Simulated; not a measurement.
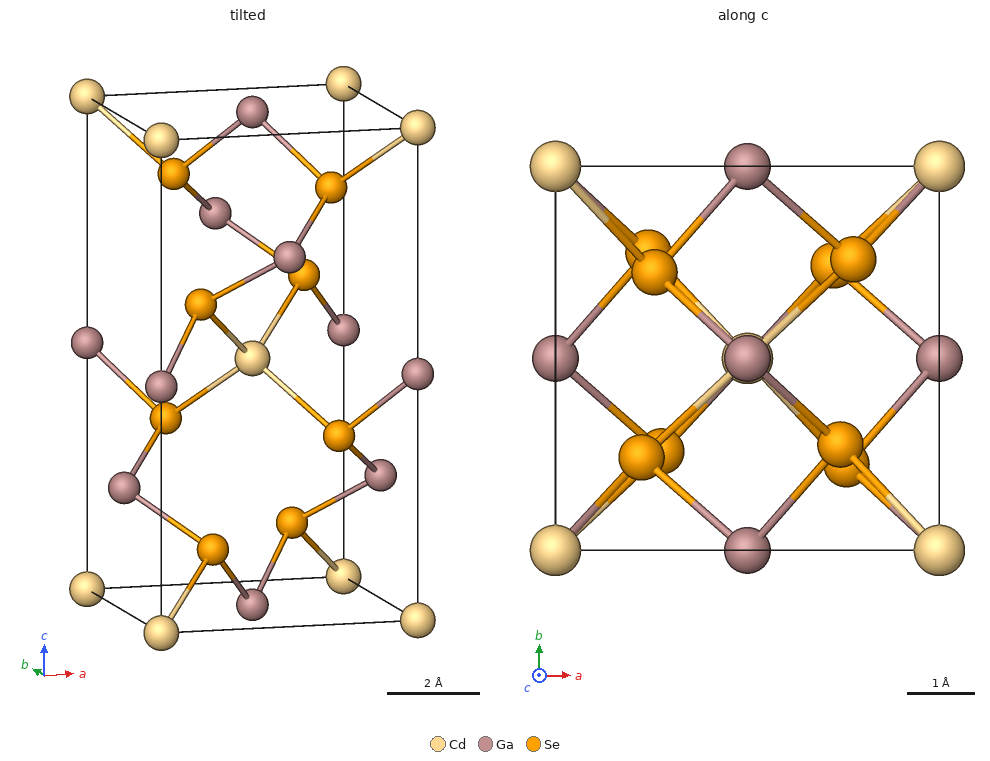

Shown here is a ball-and-stick view of the crystal, taken slightly off an axis and along the c axis. Lines trace the edges of the conventional unit cell.

What ratio of elements does the structure have?

CdGa₂Se₄. The cell holds 2 Cd, 4 Ga, 8 Se, counting shared atoms by their share.

Which Bravais lattice does it have?

Body-centred tetragonal.

Give the space group.

I-4 (No. 82), with Cd on 2a, Ga on 2c, Ga on 2b and Se on 8g.

What is Se bonded to?

Each Se has two Ga and one Cd in a trigonal pyramidal arrangement (about 2.4 Å to Ga, 2.7 Å to Cd).

Describe the connectivity.

The bonds build a three-dimensional framework.

The structure comes from a structure based on an entry of the Crystallography Open Database. It was relaxed at fixed volume with the program, DFT PBE, scalar-relativistic, plane waves, PAW.

Run time: the PBE fixed-volume relaxation behind this (7 atoms in its input) took 3.9 min of wall time on 2 threads of Arm Neoverse V1. The host was shared with other jobs. The program was a development build.
